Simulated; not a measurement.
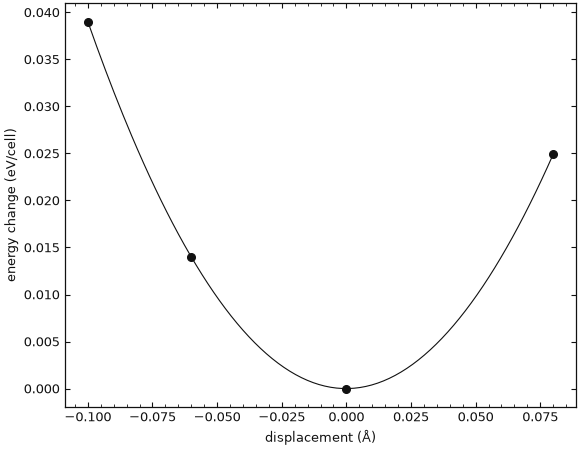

Plotted: energy change against displacement for Cu, space group Fm-3m (No. 225).

The given structure:
```yaml
crystal:
  lattice:
    - [-3.56337, 3.56337, 0.00000]
    - [-3.56337, 0.00000, 3.56337]
    - [0.00000, 3.56337, 3.56337]
  atoms:
    - { symbol: Cu, position: [0.00000, 0.00000, 0.00000] }
    - { symbol: Cu, position: [0.50000, 0.00000, 0.00000] }
    - { symbol: Cu, position: [0.00000, 0.50000, 0.00000] }
    - { symbol: Cu, position: [0.00000, 0.00000, 0.50000] }
    - { symbol: Cu, position: [0.50000, 0.50000, 0.00000] }
    - { symbol: Cu, position: [0.50000, 0.00000, 0.50000] }
    - { symbol: Cu, position: [0.00000, 0.50000, 0.50000] }
    - { symbol: Cu, position: [0.50000, 0.50000, 0.50000] }
```

Computed with an electronic-structure code: one atom of a crystal moved along a line, all else fixed, by plane-wave density functional theory with PAW datasets, free energies less that of the undisturbed cell; scalar-relativistic. Level: PBEsol, no spin polarisation.

wave cutoff 420 eV; k mesh 14×14×14; occupations Gaussian; smearing width 0.15 eV; k shift (0, 0, 0) (mesh steps); start relaxed; moved atom 1; direction (0.7071, −0.7071, 0) (Cartesian unit vector).

> Is the starting structure at a minimum along this coordinate?

Yes: the energy rises on both sides of the starting structure, which is therefore a minimum along this path.

Timing: 4 of the runs behind this (PBEsol single point; inputs of 8 atoms) needed 46 s to 2 min of wall time each, on 1 to 2 threads of AMD EPYC 9R45 (Zen 5) or Intel Xeon Platinum 8259CL (Skylake/Cascade Lake). Launch command of the longest: `dft run input.yaml --threads 1 --pin off --max-ram 2560MiB --backend cpu --events-out ev --progress --plain --runs-dir out`. The hosts were shared with other jobs. The program was a development build.
